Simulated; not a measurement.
# CrI3: what the fields show

```xyz
24
Lattice="7.0064 0.0000 0.0000 -3.5032 6.0677 0.0000 0.0000 0.0000 22.7208" Properties=species:S:1:pos:R:3 pbc="T T T"
Cr    1.1075    0.6395    0.0000
Cr    5.8988    0.6395    7.5735
Cr    3.5032    4.7888   15.1473
Cr    1.1079    4.6847    0.0000
Cr   -1.1078    4.6847    7.5735
Cr    0.0000    2.7658   15.1473
I     3.3498    4.8471   21.1585
I     1.1337    0.4775    6.0112
I     5.8726    0.4775    1.5623
I     6.0260    0.7431   13.5848
I     0.9804    0.7431   16.7096
I     3.6566    4.8471    9.1360
I     0.1271    2.6623   21.1590
I     1.1341    4.8466    6.0117
I    -1.1341    4.8466    1.5618
I    -1.2611    4.6265   13.5854
I     1.2611    4.6265   16.7091
I    -0.1271    2.6623    9.1354
I     2.0894    2.6623    1.5625
I     3.6561    0.4783    9.1363
I     3.3503    0.4783   21.1583
I     4.7641    2.9271   16.7098
I     2.2423    2.9271   13.5845
I     4.9170    2.6623    6.0110
```

Space group P3₁12; a cell that goes back to a database of computed crystals (as listed there, or changed since), not necessarily the ambient phase; started from the database_151 prototype, which need not be the ambient phase; spin-polarised.

These are results of DFT PBE, scalar-relativistic, plane waves, PAW, not measurements.

In a PAW calculation such maps are meaningful between the atoms, not at the nuclei.

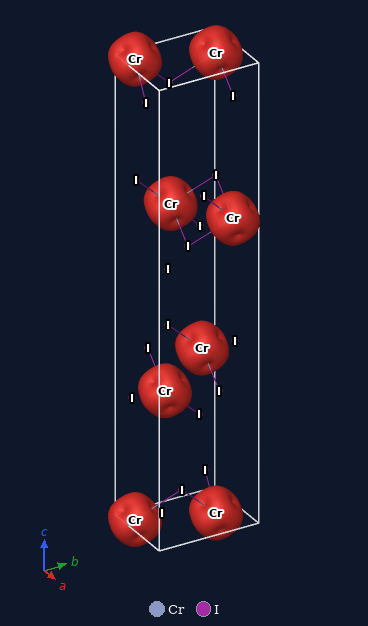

Figure 1. Isosurfaces of the magnetisation density (up minus down) at +0.05 (red) and −0.05 e/Å³ (blue), seen slightly off an axis. Sticks mark near contacts.

### Which atoms carry the moments, and with what signs?

The largest spin moments sit on Cr: +3.0 μB (×6) in one cell of 24 atoms, with smaller moments on I (up to −0.06 μB): parallel moments (a ferromagnetic arrangement) in this solution. The cell of the calculation (24 atoms) carries 18.0 μB of net spin moment. Only one sign reaches the isovalue.

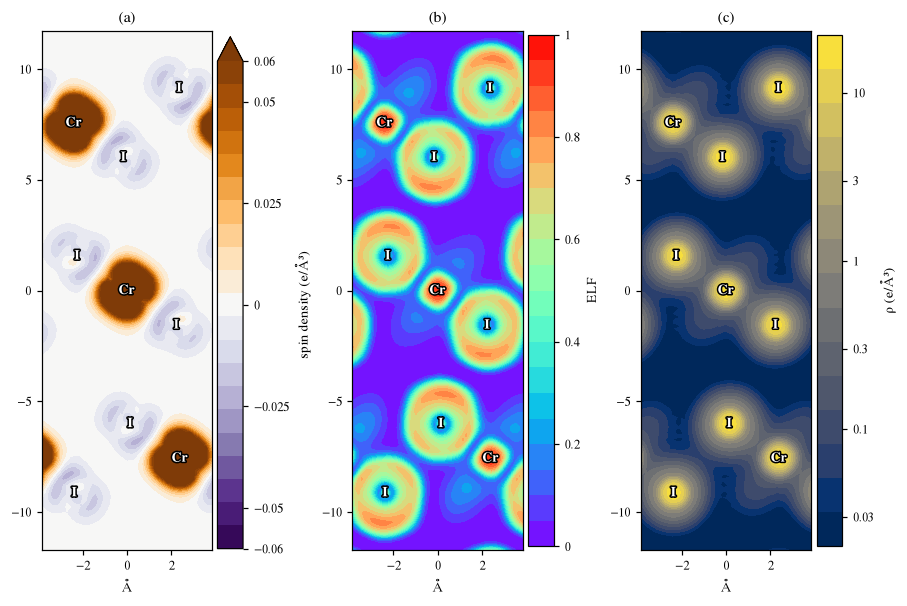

Figure 2. (a) magnetisation density (up minus down); (b) ELF; (c) valence pseudo-density on the (010) plane of the conventional cell.

### Read the bonding off the picture.

The section cuts through Cr and I sites. Cr–I (2.74 Å): the density is about 0.39 e/Å³ at the midpoint, with its minimum of 0.33 e/Å³ about 1.2 Å from Cr; the ELF is about 0.70 at the midpoint. The density dies away to nearly zero in the voids. The features right at Cr lie inside the PAW spheres, where the map follows smoothed inner orbitals and isn't to be read closely.

### Metal or insulator at this level of theory?

It is gapped, with a Kohn–Sham gap of 1.2 eV on the k-point mesh, an upper bound to the gap of this method.

Time and hardware: the PBE cell relaxation behind this (24 atoms in its input) took 33 min on 8 threads of Intel Xeon Platinum 8259CL (Skylake/Cascade Lake), with a peak memory of 10 GiB. Launch command: `dft run input.yaml --threads 8 --pin off --max-ram 20480MiB --backend cpu --events-out ev --progress --plain --runs-dir out`. The host was shared, and the program was a development build.
